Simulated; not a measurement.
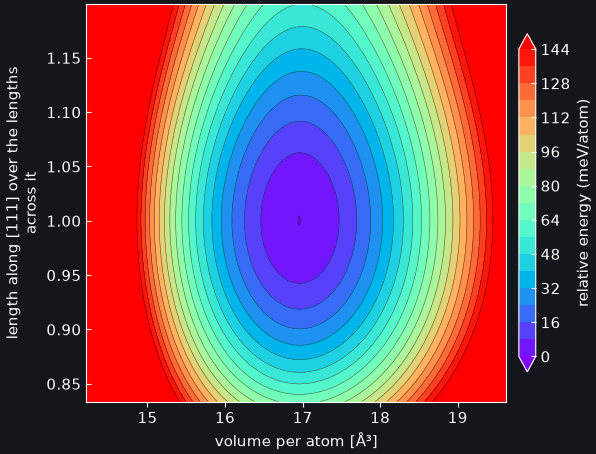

Energy landscape of ZrS (Fm-3m, No. 225; 2 atoms in the cell). 
- The energy is mapped over volume and the cell's shape.
- Coordinates scanned: (1) volume per atom; (2) length along [111] over the lengths across it, relative to the cubic cell.
- Nothing is relaxed (symmetry fixes all fractional coordinates).
- Grid: 5 × 5 points.
- Points are written as (first, second).
- All energies are given in meV/atom relative to the lowest grid point.
- Theory: DFT LDA, scalar-relativistic, plane waves, PAW. Settings: cutoff 420 eV, k-mesh 16×16×16, gaussian smearing 0.15 eV, no spin polarisation.

Drawn: filled contours, one colour for all values above the top of the scale. Between grid points the surface is interpolated. 

What does the map say about the system?

The lowest grid point is at (16.92 Å³, 1.000). No other kind of well shows on this grid. The highest grid point, (14.21 Å³, 0.834), lies 352 meV/atom above the lowest. Round the minimum the two coordinates are nearly uncoupled.

Grid values (meV/atom):

| second ↓, first → | 14.21 | 15.56 | 16.92 | 18.27 | 19.62 |
| --- | --- | --- | --- | --- | --- |
| 1.200 | 348 | 121 | 56 | 98 | 208 |
| 1.095 | 306 | 79 | 17 | 62 | 176 |
| 1.000 | 287 | 61 | 0 | 46 | 161 |
| 0.913 | 305 | 79 | 18 | 64 | 178 |
| 0.834 | 352 | 130 | 70 | 115 | 228 |

The input of one point:

```yaml
crystal:
  lattice:
    - [0.0, 2.5671447261, 2.5671447261]
    - [2.5671447261, 0.0, 2.5671447261]
    - [2.5671447261, 2.5671447261, 0.0]
  atoms:
    - { symbol: Zr, position: [0.0, 0.0, 0.0] }
    - { symbol: S, position: [0.5, 0.5, 0.5] }
basis:
  ecutwfc: 420
kpoints:
  mp_grid: { grid: [16, 16, 16] }
hamiltonian:
  xc: lda
  pseudopotentials: { kind: paw, paw: { folder: soft_1 } }
scf:
  occupations: { method: gaussian, width: 0.15 }
output:
  forces: true
  stress: true
  eigenvalues: true
  write_density: true
  write_potential: true
  elf: true
  volumetric_format: npy
```

Time for the 25 points that were run: 8.2 min on 1 thread of Intel(R) Xeon(R) Platinum 8259CL CPU @ 2.50GHz (Skylake/Cascade Lake), on a shared host.
